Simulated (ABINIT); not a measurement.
Positron calculation of Pt (part 2 of 2)

The same run, continued: Pt (P6₃/mmc, 2 atoms in the cell); Kohn-Sham DFT of a periodic cell, LDA, JTH PAW LDA v2.0, no spin polarisation (ABINIT 10.8.3); cutoff 326.54 eV, 8×8×4 k-mesh, Gaussian smearing of 0.136 eV. The structure derives from a Materials Project entry.

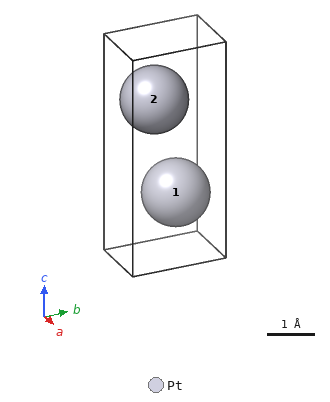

**Figure 1.** The structure as given in the input (spheres-only view of the cell of the calculation, seen slightly off an axis; atoms are numbered from 1 in the order of the input). An atom can appear more than once, as a periodic image.

### What the program printed, continued
```
--- !EnergyTerms
iteration_state     : {dtset: 1, }
comment             : Components of total free energy in Hartree
kinetic             :  1.64132130641712E+01
hartree             :  4.33157144529178E+00
xc                  : -5.80308818164721E+00
Ewald energy        : -6.08563192435972E+01
psp_core            :  5.74912437785303E+00
local_psp           : -1.88712172789676E+01
PAW spherical_terms :  4.67367173454102E+00
internal            : -5.43630440823549E+01
'-kT*entropy'       : -1.41934038727266E-03
total_energy        : -5.43644634227422E+01
total_energy_eV     : -1.47933241225174E+03
...

--- !EnergyTermsDC
iteration_state     : {dtset: 1, }
comment             : '"Double-counting" decomposition of free energy'
band_energy         :  3.76738644700668E+00
Ewald energy        : -6.08563192435972E+01
psp_core            :  5.74912437785303E+00
xc_dc               : -3.37884299367202E+00
PAW spherical_terms :  3.55616014231499E-01
internal            : -5.43630353981780E+01
'-kT*entropy'       : -1.41934038727266E-03
total_energy_dc     : -5.43644547385652E+01
total_energy_dc_eV  : -1.47933217594325E+03
...

--- !EnergyTermsWithPAWCore
iteration_state     : {dtset: 1, }
comment             : 'Components of total free energy, including PAW core contributions'
Total energy        : -3.68070151442288E+04
Total energy DC     : -3.68070151355446E+04
Total energy (eV)   : -1.00156990565128E+06
Total energy DC (eV): -1.00156990541497E+06
...

 Cartesian components of stress tensor (hartree/bohr^3)
  sigma(1 1)=  5.69661611E-04  sigma(3 2)=  0.00000000E+00
  sigma(2 2)=  5.69661610E-04  sigma(3 1)=  0.00000000E+00
  sigma(3 3)=  6.62551089E-04  sigma(2 1)=  3.04387438E-13

-Cartesian components of stress tensor (GPa)         [Pressure= -1.7671E+01 GPa]
- sigma(1 1)=  1.67600232E+01  sigma(3 2)=  0.00000000E+00
- sigma(2 2)=  1.67600232E+01  sigma(3 1)=  0.00000000E+00
- sigma(3 3)=  1.94929260E+01  sigma(2 1)=  8.95538761E-09

================================================================================
== DATASET  2 ==================================================================

--- !DatasetInfo
iteration_state: {dtset: 2, }
dimensions: {natom: 2, nkpt: 1, mband: 1, nsppol: 1, nspinor: 1, nspden: 1, mpw: 203, }
cutoff_energies: {ecut:  12.0, pawecutdg:  24.0, }
electrons: {nelect:   1.00000000E+00, charge:   0.00000000E+00, occopt:   2.00000000E+00, tsmear:   1.00000000E-02, }
meta: {optdriver: 0, ionmov: 0, optcell: 0, iscf: 17, paral_kgb: 0, }
...

 mkfilename : getden/=0, take file _DEN from output of DATASET   1.

 Exchange-correlation functional for the present dataset will be:
  LDA: Perdew-Wang 92 LSD fit to Ceperley-Alder data - ixc=7
  J.P.Perdew and Y.Wang, PRB 45, 13244 (1992)

 Real(R)+Recip(G) space primitive vectors, cartesian coordinates (Bohr,Bohr^-1):
 R(1)=  5.2169019  0.0000000  0.0000000  G(1)=  0.1916846  0.1106692  0.0000000
 R(2)= -2.6084510  4.5179696  0.0000000  G(2)=  0.0000000  0.2213384  0.0000000
 R(3)=  0.0000000  0.0000000  9.0558208  G(3)=  0.0000000  0.0000000  0.1104262
 Unit cell volume ucvol=  2.1344393E+02 bohr^3
 Angles (23,13,12)=  9.00000000E+01  9.00000000E+01  1.20000000E+02 degrees

 Coarse grid specifications (used for wave-functions):

 getcut: wavevector=  0.0000  0.0000  0.0000  ngfft=  18  18  30
         ecut(hartree)=     12.000   => boxcut(ratio)=   2.12441

 Fine grid specifications (used for densities):

 getcut: wavevector=  0.0000  0.0000  0.0000  ngfft=  24  24  40
         ecut(hartree)=     24.000   => boxcut(ratio)=   2.00291

--- Pseudopotential description ------------------------------------------------
- pspini: atom type   1  psp file is ./Pt.LDA_PW-JTH.xml
 Pseudopotential format is: paw10
 basis_size (lnmax)=  6 (lmn_size= 18), orbitals=   0   0   1   1   2   2
 Spheres core radius: rc_sph= 2.51621648
 Shapefunction is SIN type: shapef(r)=[sin(pi*r/rshp)/(pi*r/rshp)]**2
 Radius for shape functions =  2.25451594
 Compensation charge density is not taken into account in XC energy/potential

--------------------------------------------------------------------------------

================================================================================

--- !BeginCycle
iteration_state: {dtset: 2, }
solver: {iscf: 17, nstep: 80, nline: 10, wfoptalg: 10, }
tolerances: {toldfe: 1.00E-07, }
...

     iter   Etot(hartree)      deltaE(h)  residm     nres2
 ETOT  1  -54.615777864344    -5.462E+01 8.682E-03 3.718E-01
 ETOT  2  -54.617100632456    -1.323E-03 1.165E-05 9.346E-02
 ETOT  3  -54.617109007955    -8.375E-06 1.073E-07 5.694E-04
 ETOT  4  -54.617109048925    -4.097E-08 1.885E-10 4.223E-05
 ETOT  5  -54.617109048974    -4.865E-11 1.096E-12 3.886E-07

 At SCF step    5, etot is converged :
  for the second time, diff in etot=  4.865E-11 < toldfe=  1.000E-07

--- !ResultsGS
iteration_state: {dtset: 2, }
comment   : Summary of ground state results
lattice_vectors:
- [  5.2169019,   0.0000000,   0.0000000, ]
- [ -2.6084510,   4.5179696,   0.0000000, ]
- [  0.0000000,   0.0000000,   9.0558208, ]
lattice_lengths: [   5.21690,    5.21690,    9.05582, ]
lattice_angles: [ 90.000,  90.000, 120.000, ] # degrees, (23, 13, 12)
lattice_volume:   2.1344393E+02
convergence: {deltae: -4.865E-11, res2:  3.886E-07, residm:  1.096E-12, diffor:  0.000E+00, }
etotal    :  -5.46171090E+01
entropy   :   0.00000000E+00
fermie    :  -2.52654310E-01
cartesian_stress_tensor: null
pressure_GPa: null
xred      :
- [  3.3333E-01,   6.6667E-01,   2.5000E-01, Pt]
- [  6.6667E-01,   3.3333E-01,   7.5000E-01, Pt]
cartesian_forces: null
force_length_stats: {min: null, max: null, mean: null, }
...

 Integrated electronic density in atomic spheres:
 ------------------------------------------------
 Atom  Sphere_radius  Integrated_density
    1        2.51622          0.15554279
    2        2.51622          0.15554279

--------------------------------------------------------------------------------
 Results for electron-positron annihilation:

2 computations of positron lifetime have been performed (with different enhancement factors).

########## Lifetime computation 1

 # Zero-positron density limit of Arponen and Pajanne provided by Boronski & Nieminen
   Ref.: Boronski and R.M. Nieminen, Phys. Rev. B 34, 3820 (1986)
 # Enhancement factor of Boronski & Nieminen
   Ref.: Boronski and R.M. Nieminen, Phys. Rev. B 34, 3820 (1986)

 Positron lifetime                         (ps)   =  1.06919547E+02
 Positron lifetime with IPM for core elec. (ps)   =  1.11406139E+02
 Annihilation rate                         (ns-1) =  9.35282672E+00
 Annihilation rate with IPM for core elec. (ns-1) =  8.97616600E+00

 Annihilation rate core/valence decomposition:
   Core    contribution to ann.rate          (ns-1) =  2.41180920E+00
   Valence contribution to ann.rate          (ns-1) =  6.94101752E+00
   Core    contribution to ann.rate with IPM (ns-1) =  1.92393587E+00
   Valence contribution to ann.rate with IPM (ns-1) =  7.05223013E+00

 Annihilation rate PAW decomposition:
   Plane-wave contribution to ann.rate          (ns-1) =  7.19681401E+00
   Plane-wave valence contribution to ann.rate  (ns-1) =  6.93002063E+00
   On-site core contribution to ann.rate        (ns-1) =  2.14501583E+00
   On-site valence contribution to ann.rate     (ns-1) =  1.09968830E-02
   Plane-wave contribution to ann.rate with IPM (ns-1) =  7.08497609E+00
   Plane-wave core contrb. to ann.rate with IPM (ns-1) =  9.12946595E-02

########## Lifetime computation 2

 # Zero-positron density limit of Arponen and Pajanne provided by Boronski & Nieminen
   Ref.: Boronski and R.M. Nieminen, Phys. Rev. B 34, 3820 (1986)
 # Enhancement factor of Boronski & Nieminen IN THE RPA LIMIT
   Ref.: Boronski and R.M. Nieminen, Phys. Rev. B 34, 3820 (1986)

 Positron lifetime                         (ps)   =  1.00730293E+02
 Positron lifetime with IPM for core elec. (ps)   =  1.04682365E+02
 Annihilation rate                         (ns-1) =  9.92750011E+00
 Annihilation rate with IPM for core elec. (ns-1) =  9.55270738E+00

 Annihilation rate core/valence decomposition:
   Core    contribution to ann.rate          (ns-1) =  2.42157424E+00
   Valence contribution to ann.rate          (ns-1) =  7.50592587E+00
   Core    contribution to ann.rate with IPM (ns-1) =  1.92393587E+00
   Valence contribution to ann.rate with IPM (ns-1) =  7.62877151E+00

 Annihilation rate PAW decomposition:
   Plane-wave contribution to ann.rate          (ns-1) =  7.77574538E+00
   Plane-wave valence contribution to ann.rate  (ns-1) =  7.49928464E+00
   On-site core contribution to ann.rate        (ns-1) =  2.14511351E+00
   On-site valence contribution to ann.rate     (ns-1) =  6.64122751E-03
   Plane-wave contribution to ann.rate with IPM (ns-1) =  7.66602800E+00
   Plane-wave core contrb. to ann.rate with IPM (ns-1) =  9.12946595E-02

      (*) IPM=Independent particle Model

================================================================================

 ----iterations are completed or convergence reached----

 Mean square residual over all n,k,spin=   10.961E-13; max=  10.961E-13
 reduced coordinates (array xred) for    2 atoms
       0.333333333333      0.666666666667      0.250000000000
       0.666666666667      0.333333333333      0.750000000000
 rms dE/dt=  0.0000E+00; max dE/dt=  0.0000E+00; dE/dt below (all hartree)
    1       0.000000000000      0.000000000000      0.000000000000
    2       0.000000000000      0.000000000000      0.000000000000

 cartesian coordinates (angstrom) at end:
    1     -0.00000000001764     1.59387103533488     1.19803349918626
    2      1.38033280694592     0.79693551766744     3.59410049755879
 length scales=  1.000000000000  1.000000000000  1.000000000000 bohr
              =  0.529177210544  0.529177210544  0.529177210544 angstroms
 Fermi (or HOMO) energy (hartree) =  -0.25265   Average Vxc (hartree)=  -0.36127
 Eigenvalues (hartree) for nkpt=   1  k points:
 kpt#   1, nband=  1, wtk=  1.00000, kpt=  0.0000  0.0000  0.0000 (reduced coord)
  -0.25265

--- !EnergyTerms
iteration_state     : {dtset: 2, }
comment             : Components of total free energy in Hartree
kinetic             :  2.48108222374696E-01
local_psp           : -6.75402098350193E-01
PAW spherical_terms :  1.90270009661145E-01
positronic          : -2.37023866314350E-01
electronic          : -5.43644547385652E+01
electron_positron_interaction: -1.68205671937991E-02
total_energy        : -5.46182991720734E+01
total_energy_eV     : -1.48623963486983E+03
...

--- !EnergyTermsDC
iteration_state     : {dtset: 2, }
comment             : '"Double-counting" decomposition of free energy'
band_energy         : -2.52654310408532E-01
PAW spherical_terms :  0.00000000000000E+00
electron_positron_dc:  1.68205671939084E-02
positronic          : -2.35833743214618E-01
electronic          : -5.43644547385652E+01
electron_positron_interaction: -1.68205671937991E-02
total_energy_dc     : -5.46171090489737E+01
total_energy_dc_eV  : -1.48620724997049E+03
...

== END DATASET(S) ==============================================================
================================================================================

 -outvars: echo values of variables after computation  --------
            acell      1.0000000000E+00  1.0000000000E+00  1.0000000000E+00 Bohr
           etotal1    -5.4364454739E+01
           etotal2    -5.4617109049E+01
            fcart1     0.0000000000E+00  0.0000000000E+00 -0.0000000000E+00
                       0.0000000000E+00  0.0000000000E+00 -0.0000000000E+00
            fcart2     9.9999999999E+99  9.9999999999E+99  9.9999999999E+99
                       9.9999999999E+99  9.9999999999E+99  9.9999999999E+99
            rprim      5.2169019355E+00  0.0000000000E+00  0.0000000000E+00
                      -2.6084509678E+00  4.5179696052E+00  0.0000000000E+00
                       0.0000000000E+00  0.0000000000E+00  9.0558208125E+00
           strten1     5.6966161052E-04  5.6966161046E-04  6.6255108857E-04
                       0.0000000000E+00  0.0000000000E+00  3.0438743811E-13
           strten2     9.9999999999E+99  9.9999999999E+99  9.9999999999E+99
                       9.9999999999E+99  9.9999999999E+99  9.9999999999E+99
           xangst     -1.7639253727E-11  1.5938710353E+00  1.1980334992E+00
                       1.3803328069E+00  7.9693551767E-01  3.5941004976E+00
             xred      3.3333333333E-01  6.6666666667E-01  2.5000000000E-01
                       6.6666666667E-01  3.3333333333E-01  7.5000000000E-01
 Calculation completed.
```

This output came from the following input.

### Input
```
ndtset 2

pp_dirpath "./"
pseudos "Pt.LDA_PW-JTH.xml"

acell 3*1.0
rprim
     5.2169019355     0.0000000000     0.0000000000
    -2.6084509678     4.5179696052     0.0000000000
     0.0000000000     0.0000000000     9.0558208125
ntypat 1
znucl 78
natom 2
typat 1 1
xred
            1/3            2/3            1/4
            2/3            1/3            3/4

ecut 326.536635 eV
pawecutdg 24.0

ixc 7

nstep 80

iomode 3
prteig 0
prtebands 0
prtwf 0

kptopt1 1
ngkpt1 8 8 4
nshiftk1 1
shiftk1 0.0 0.0 0.0
nband1 14
occopt1 7
tsmear1 0.136 eV
tolvrs1 1.0e-10
prtden1 1

positron2 1
ixcpositron2 1
getden2 1
kptopt2 0
nkpt2 1
kpt2 0.0 0.0 0.0
nband2 1
occopt2 2
occ2 1.0
posocc2 1.0
toldfe2 1.0e-7
nline2 10
nnsclo2 2
optforces2 0
optstress2 0
prtden2 0
```

Run as:
```bash
abinit run.abi > log 2>&1
```

### Summary

```json
{"quantity": "outcome", "value": "converged"}
{"quantity": "space group (tolerance 0.01 Å)", "value": "P6₃/mmc (194)"}
{"quantity": "electrons treated", "value": "20"}
{"quantity": "free energy", "value": "−1479.3322 eV"}
{"quantity": "positron lifetime (one of the program's estimates)", "value": "100.7 ps"}
{"quantity": "Fermi energy", "value": "8.450 eV"}
{"quantity": "gap on the k-point mesh", "value": "none (metallic)"}
{"quantity": "pressure", "value": "−17.67 GPa"}
{"quantity": "largest force (length of the vector)", "value": "under 0.001 eV/Å"}
{"quantity": "hardware", "value": "1 thread of Arm Neoverse V1, 112 GiB of memory available, shared host"}
{"quantity": "wall time", "value": "9 s"}
{"quantity": "peak memory", "value": "0.07 GiB"}
```

### Remarks

Points of doubt noted for this run: cutoff too low for stress; PAW basis incomplete for positron. Spin–orbit coupling is left out, which matters for Pt. The cell is under a tension of 17.7 GPa at this level, so it is not at its volume of zero pressure.
